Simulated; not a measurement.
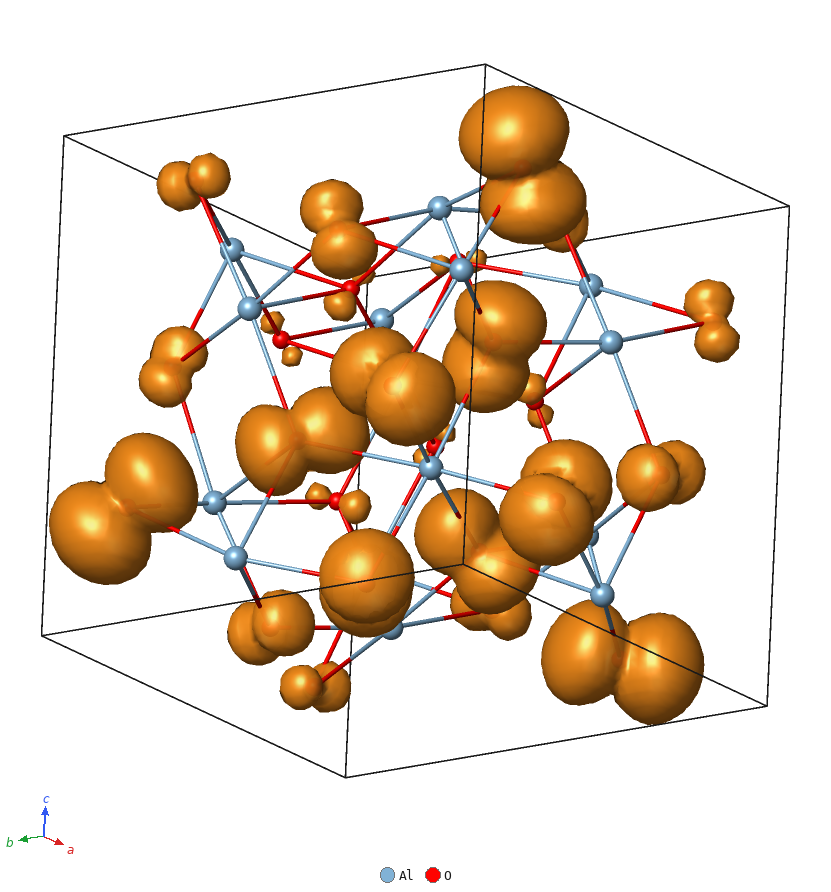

*Al₅O₈ (cell with a defect). Isosurfaces of the spin density (up minus down) at +0.03 (orange) and −0.03 e/Å³ (purple), seen at an oblique angle. Sticks mark near contacts.*

Spin-polarised.

The calculation used an electronic-structure code, DFT PBEsol, scalar-relativistic, plane waves, PAW.

In a PAW calculation such maps are meaningful between the atoms, not at the nuclei.

```yaml
crystal:
  lattice:
    - [0.00000, 5.51238, 4.33829]
    - [-4.77386, -2.75619, 4.33829]
    - [4.77386, -2.75619, 4.33829]
  atoms:
    - { symbol: Al, position: [0.14959, 0.64845, 0.64619] }
    - { symbol: Al, position: [0.64845, 0.64619, 0.14959] }
    - { symbol: Al, position: [0.64619, 0.14959, 0.64845] }
    - { symbol: Al, position: [0.33585, 0.33585, 0.33585] }
    - { symbol: Al, position: [0.35526, 0.84928, 0.85110] }
    - { symbol: Al, position: [0.84928, 0.85110, 0.35526] }
    - { symbol: Al, position: [0.85110, 0.35526, 0.84928] }
    - { symbol: Al, position: [0.64620, 0.64620, 0.64620] }
    - { symbol: Al, position: [0.65060, 0.14620, 0.14386] }
    - { symbol: Al, position: [0.14620, 0.14386, 0.65060] }
    - { symbol: Al, position: [0.14386, 0.65060, 0.14620] }
    - { symbol: Al, position: [0.85164, 0.85164, 0.85164] }
    - { symbol: Al, position: [0.86045, 0.34548, 0.35032] }
    - { symbol: Al, position: [0.34548, 0.35032, 0.86045] }
    - { symbol: Al, position: [0.35032, 0.86045, 0.34548] }
    - { symbol: O, position: [0.74975, 0.40229, 0.59637] }
    - { symbol: O, position: [0.75524, 0.90253, 0.09788] }
    - { symbol: O, position: [0.24985, 0.90060, 0.59398] }
    - { symbol: O, position: [0.25754, 0.42013, 0.09459] }
    - { symbol: O, position: [0.59442, 0.40299, 0.25039] }
    - { symbol: O, position: [0.59891, 0.90240, 0.74802] }
    - { symbol: O, position: [0.09781, 0.88122, 0.26710] }
    - { symbol: O, position: [0.09636, 0.40629, 0.75494] }
    - { symbol: O, position: [0.40229, 0.59637, 0.74975] }
    - { symbol: O, position: [0.42013, 0.09459, 0.25754] }
    - { symbol: O, position: [0.90253, 0.09788, 0.75524] }
    - { symbol: O, position: [0.90060, 0.59398, 0.24985] }
    - { symbol: O, position: [0.59637, 0.74975, 0.40229] }
    - { symbol: O, position: [0.59398, 0.24985, 0.90060] }
    - { symbol: O, position: [0.09459, 0.25754, 0.42013] }
    - { symbol: O, position: [0.09788, 0.75524, 0.90253] }
    - { symbol: O, position: [0.40299, 0.25039, 0.59442] }
    - { symbol: O, position: [0.40629, 0.75494, 0.09636] }
    - { symbol: O, position: [0.90240, 0.74802, 0.59891] }
    - { symbol: O, position: [0.88122, 0.26710, 0.09781] }
    - { symbol: O, position: [0.25039, 0.59442, 0.40299] }
    - { symbol: O, position: [0.26710, 0.09781, 0.88122] }
    - { symbol: O, position: [0.75494, 0.09636, 0.40629] }
    - { symbol: O, position: [0.74802, 0.59891, 0.90240] }
```

Q: Where is the spin, and how is it ordered?

A: The largest spin moments sit on O: +0.4 μB (×3) in one cell of 39 atoms, with smaller moments on other sites: O (up to +0.18 μB): parallel moments (a ferromagnetic arrangement) in this solution. The cell of the calculation (39 atoms) carries 3.0 μB of net spin moment. Only one sign reaches the isovalue.

Run time: the PBEsol relaxation behind this (39 atoms in its input) took 78 s on 4 threads of Arm Neoverse V2, with a peak memory of 0.94 GiB. The command was `dft run input.yaml --threads 4 --pin off --max-ram 10240MiB --backend cpu --events-out ev --progress --plain --runs-dir out`. The host was shared, and the program was a development build.
